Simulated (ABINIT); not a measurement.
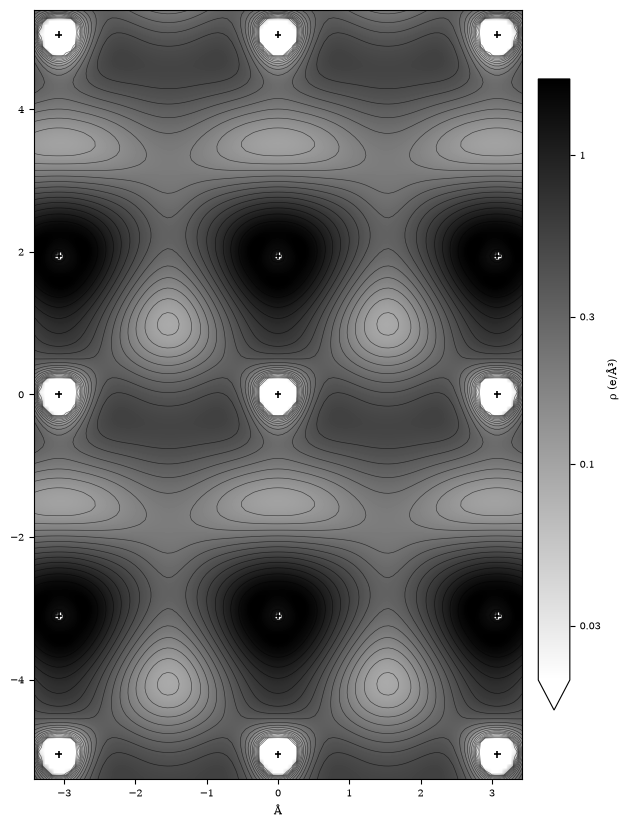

The valence pseudo-density on a plane through atoms (crosses mark nuclei in the plane).

Level of theory: Kohn-Sham DFT of a periodic cell, PBE, JTH PAW PBE v2.0 in ABINIT 10.8.3.

Candidates:
A. GaAs, a = 4.00 Å, b = 4.00 Å, c = 5.88 Å, α = 90.00°, β = 90.00°, γ = 90.00°. Space group I-4m2.
B. SiC, a = 3.08 Å, b = 3.08 Å, c = 5.05 Å, α = 90.00°, β = 90.00°, γ = 120.00°. Space group P6₃mc; not relaxed (largest force 0.7 eV/Å); computed pressure about 3 GPa in this cell.
C. Pt, a = 3.17 Å, b = 3.17 Å, c = 3.17 Å, α = 90.00°, β = 90.00°, γ = 90.00°. Space group Im-3m; a cell that goes back to a database of computed crystals (as listed there, or changed since), not necessarily the ambient phase.

Question: Which candidate gave the map?

Answer: Candidate B: SiC on the (100) plane of the conventional cell, which holds Si and C. Si–C (1.94 Å): ρ is about 0.81 e/Å³ halfway.

Wall-clock times: PBE single point (2 runs), 13 to 42 s each; PBE band structure (4 atoms), 53 s. They ran on one thread of Arm Neoverse V1 or Arm Neoverse V2. Launch command: `abinit run.abi > log 2>&1`. Each time covers all that its run computed. The hosts were shared with other jobs.
